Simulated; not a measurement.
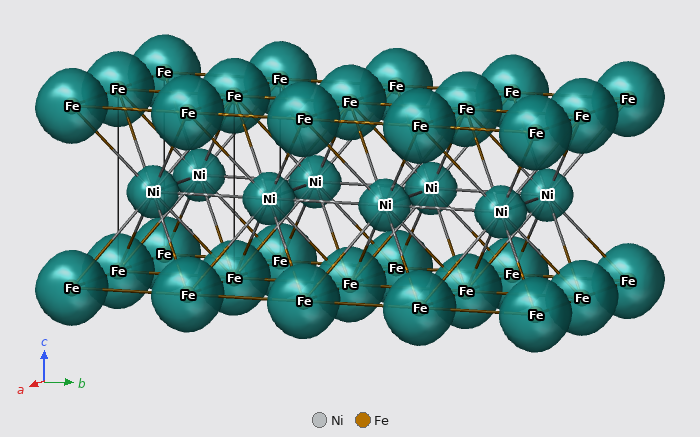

The picture shows: FeNi. Isosurfaces of the spin density at +0.4 (teal) and −0.4 e/Å³ (pink), seen slightly off an axis. Sticks mark near contacts.

Space group P4/mmm; computed pressure about 3 GPa in this cell; spin-polarised.

Method: Kohn-Sham DFT of a periodic cell, PBEsol, built-in PAW.

The density is the valence pseudo-density of a PAW calculation; it isn't the true density close to the nuclei.

```
Ni Fe
1.0
     2.43168    0.00000    0.00000
     0.00000    2.43168    0.00000
     0.00000    0.00000    3.58200
Ni Fe
1 1
Cartesian
  1.2158 1.2158 1.7910
  0.0000 0.0000 0.0000
```

Q: Where is the spin, and how is it ordered?

A: The largest spin moments sit on Ni: +0.7 μB; Fe: +2.5 μB in one cell of 2 atoms: parallel moments (a ferromagnetic arrangement) in this solution. The cell of the calculation (2 atoms) carries 3.1 μB of net spin moment. Only one sign reaches the isovalue.

Cost: the PBEsol single point behind this (2 atoms in its input) took 4.3 s (wall time) on 2 threads of Intel Xeon Platinum 8259CL (Skylake/Cascade Lake), with a peak memory of 0.41 GiB. The host was shared, so the time is rough. The program was a development build.
